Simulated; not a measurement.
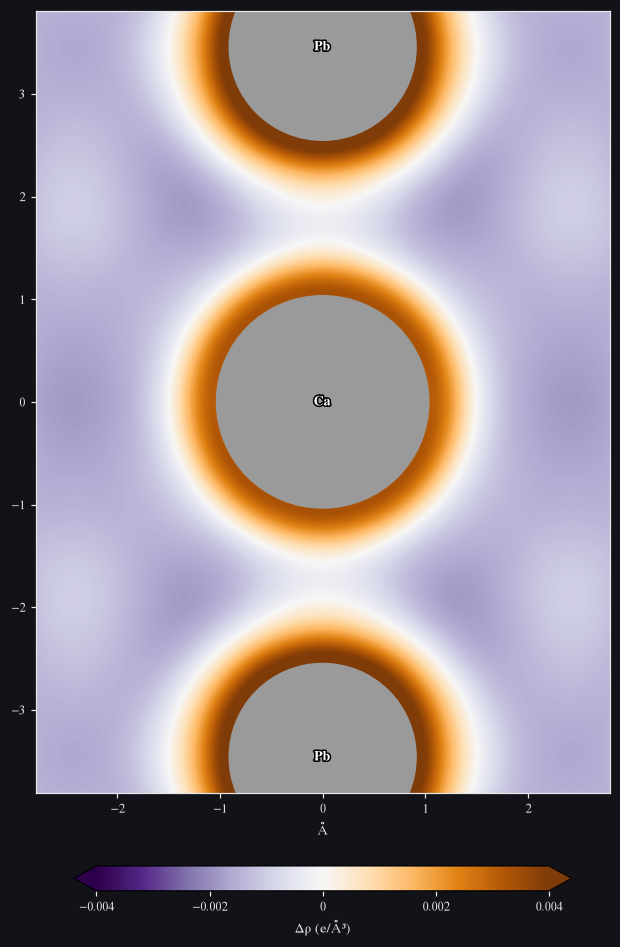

CaPb3: difference of two self-consistent densities at the same geometry, ρ(LDA) − ρ(PBEsol), on the (101) plane of the conventional cell. Grey discs cover the cores, where the PAW densities can't be compared. Cores are masked to 1.0 Å (Ca) and 0.9 Å (Pb).

Space group Pm-3m. Spin-orbit coupling, left out here, splits and shifts the levels of such heavy elements, by tenths of an eV up to several eV.

Both runs: unnamed code, scalar-relativistic, plane waves and PAW, same cutoff, k-points and PAW files (made with PBE).

What differs between the two levels of theory?

Against PBEsol, and outside the masked cores, the largest gain lies at the edge of the masked core of Pb, and the largest loss, 0.002 e/Å³, lies 2.4 Å from a calcium nucleus and 2.4 Å from a lead one.
Bader charges are Ca +1.25 and Pb −0.42 e with PBEsol and Ca +1.21 and Pb −0.41 e with LDA. Among metals such charges hang on how the charge between the atoms is shared out.
At this volume the pressure is −1 GPa with PBEsol and −2 GPa with LDA.

Run times: 29 s (LDA) and 33 s (base cell), on 1 thread of Arm Neoverse N1, on a shared host.
